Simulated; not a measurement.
Ag: several calculations on one system

## 1. Relaxation

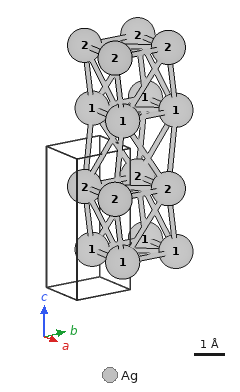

Starting structure of a crystal of Ag (set up in P6_3/mmc). A ball-and-stick model of the cell of the calculation, repeated 2 × 2 × 2 with one cell outlined, seen slightly off an axis.

Case: biaxial strain in the a-b plane of -2.0 %; c and atoms relaxed.

Computed with DFT PBE, scalar-relativistic, plane waves, PAW.

Input file:
```yaml
crystal:
  lattice:
    - [2.875901468, 0.0, 0.0]
    - [-1.437950734, 2.4906037301, 0.0]
    - [0.0, 0.0, 4.855482931]
  atoms:
    - { symbol: Ag, position: [0.3333333333, 0.6666666667, 0.25] }
    - { symbol: Ag, position: [0.6666666667, 0.3333333333, 0.75] }
basis:
  ecutwfc: 420
kpoints:
  mp_grid: { grid: [24, 24, 12] }
hamiltonian:
  xc: pbe
scf:
  occupations: { method: gaussian, width: 0.1 }
output:
  forces: true
  stress: true
  eigenvalues: true
relax:
  adjacent_minimum: "off"
  f_tol: 0.008
  max_steps: 40
  cell: { stress_tol: 0.015, fix: [a, b, gamma] }
```

Run as
```bash
dft run input.yaml --threads 1 --pin off --max-ram 2560MiB --backend cpu --events-out ev --progress --plain --runs-dir out
```

### Where does the relaxation end?

The atoms keep their places relative to the cell (all moves are under 0.005 Å). The drawn cell changes as follows: a = b unchanged at 2.876 Å, c 4.855 → 4.883 Å (+0.6 %); the volume changes by +0.6 %. Among the contacts that change: Ag1–Ag2 2.941 → 2.953 Å. The space group stays P6_3/mmc (No. 194). After 2 accepted moves (3 points after the start) the energy has fallen by 0.3 meV per atom. All forces vanish by symmetry, so only the cell relaxes. Pressure: 2.83 GPa at the start and 2.28 GPa at the end. The SCF was repeated once at an unchanged geometry on a basis and grid sized afresh for the cell, which shifted the energy by less than 0.05 meV per atom at most.

Step by step:

| step | E − E(0), meV/atom | pressure, GPa | volume, Å³/atom | note |
| --- | --- | --- | --- | --- |
| 0 | 0.00 | 2.83 | 17.389 |  |
| 1 | -0.18 | 2.10 | 17.524 |  |
| 2 | -0.23 | 2.28 | 17.489 |  |
| 3 | -0.27 | 2.28 | 17.489 | same geometry, new basis |

## 2. Relaxation

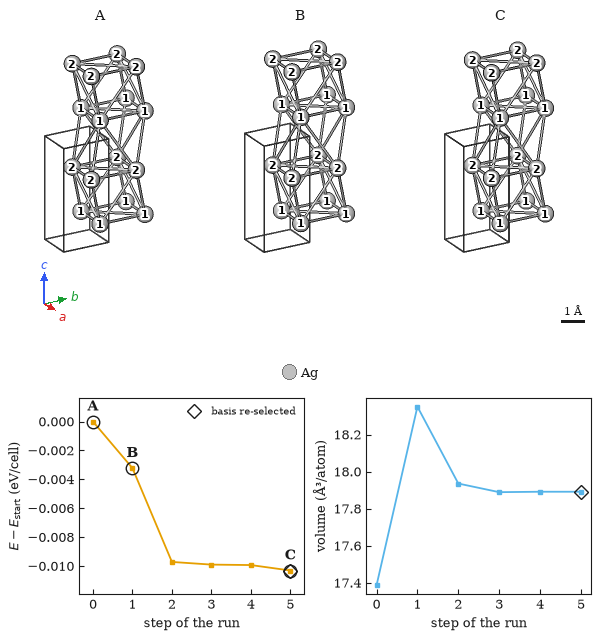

Frames of a relaxation of solid Ag (set up in P6_3/mmc), marked on the history of the run. The picture is a ball-and-stick view of the cell of the calculation, repeated 2 × 2 × 2 with one cell outlined, seen slightly off an axis.

These are results of DFT PBE, scalar-relativistic, plane waves, PAW, not measurements.

The input:
```yaml
crystal:
  lattice:
    - [2.9222991408, 0.0, 0.0]
    - [-1.4611495704, 2.5307852934, 0.0]
    - [0.0, 0.0, 4.70166181]
  atoms:
    - { symbol: Ag, position: [0.33333333, 0.66666667, 0.25] }
    - { symbol: Ag, position: [0.66666667, 0.33333333, 0.75] }
basis:
  ecutwfc: 420
kpoints:
  mp_grid: { grid: [18, 18, 10] }
hamiltonian:
  xc: pbe
scf:
  occupations: { method: gaussian, width: 0.1 }
output:
  forces: true
  stress: true
  eigenvalues: true
relax:
  adjacent_minimum: "off"
  f_tol: 0.005
  max_steps: 80
  cell: { stress_tol: 0.05 }
```

Run as
```bash
dft run input.yaml --threads 1 --pin off --max-ram 2560MiB --backend cpu --events-out ev --progress --plain --runs-dir out
```

Question: Describe the path.

Answer: The atoms keep their places relative to the cell (all moves are under 0.005 Å). The volume changes by +2.9 %, with a = b 2.922 → 2.935 Å (+0.4 %), c 4.702 → 4.798 Å (+2.0 %). Near-neighbour distances that change, for instance: Ag1–Ag2 2.894 → 2.937 Å, Ag1–Ag1 2.922 → 2.935 Å. The space group stays P6_3/mmc (No. 194). After 4 accepted moves (5 points after the start) the energy has fallen by 10.3 meV per cell of the calculation. All forces vanish by symmetry, so only the cell relaxes. The pressure goes from 2.85 to −0.01 GPa. The SCF was repeated once at an unchanged geometry on a basis and grid sized afresh for the cell, which shifted the energy by 0.4 meV per cell of the calculation at most. Energy changes below include the shifts from bases selected anew. From step 0 to 1: volume +5.5 %, energy −3.2 meV per cell of the calculation. From step 1 to 5: volume −2.5 %, energy −7.1 meV per cell of the calculation.

| step | E − E(0), meV/atom | pressure, GPa | volume, Å³/atom | note |
| --- | --- | --- | --- | --- |
| 0 | 0.00 | 2.85 | 17.386 |  |
| 1 | -1.61 | -2.11 | 18.351 |  |
| 2 | -4.86 | -0.22 | 17.936 |  |
| 3 | -4.95 | 0.01 | 17.889 |  |
| 4 | -4.96 | 0.00 | 17.892 |  |
| 5 | -5.15 | -0.01 | 17.892 | same geometry, new basis |

## 3. Series

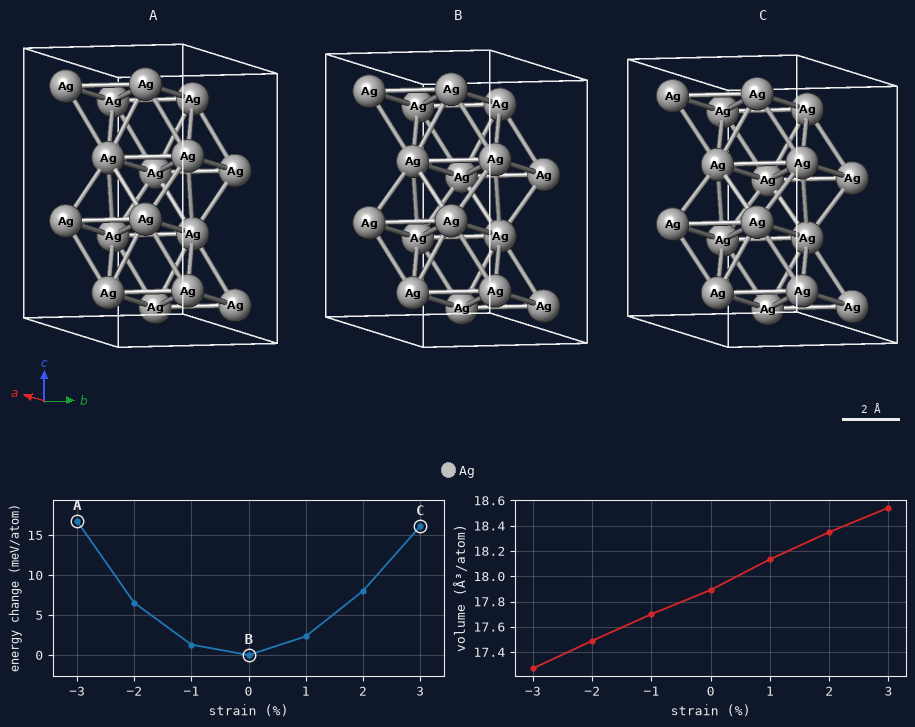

Members of a series of calculations on solid Ag (set up in P6_3/mmc), marked on the first curve. A ball-and-stick model of the cell of the calculation, repeated to show the pattern, seen from a free direction.

The calculation used an electronic-structure code, DFT PBE, scalar-relativistic, plane waves, PAW. (plane-wave cutoff 420 eV; k-point mesh 24 × 24 × 12; occupations gaussian; smearing width 0.1 eV; no spin polarisation)

> Which kind of strain is it, and how does the structure respond?

Biaxial strain in the a–b plane, c and atoms relaxed. A (strain −3.0 %): energy change 16.8 meV/atom, volume 17.27 Å³ per atom. B (strain 0.0 %): energy change 0.0 meV/atom, volume 17.89 Å³ per atom. C (strain 3.0 %): energy change 16.1 meV/atom, volume 18.54 Å³ per atom. The rest compares A with C. The drawn cell changes as follows: a = b 5.693 → 6.045 Å (+6.2 %), c 9.844 → 9.374 Å (−4.8 %); the volume changes by +7.4 %. Some distances before and after: Ag–Ag 2.847 → 3.023 Å, Ag–Ag 2.959 → 2.922 Å.

Wall time of the runs with 2 atoms in the input, where recorded: PBE single point, 10 s; PBE cell relaxation (7 runs), 32 to 85 s each. They ran on one thread of Arm Neoverse N1 or Intel Xeon 6975P-C (Granite Rapids). Each time covers all that its run computed. The hosts were shared with other jobs. The program was a development build.
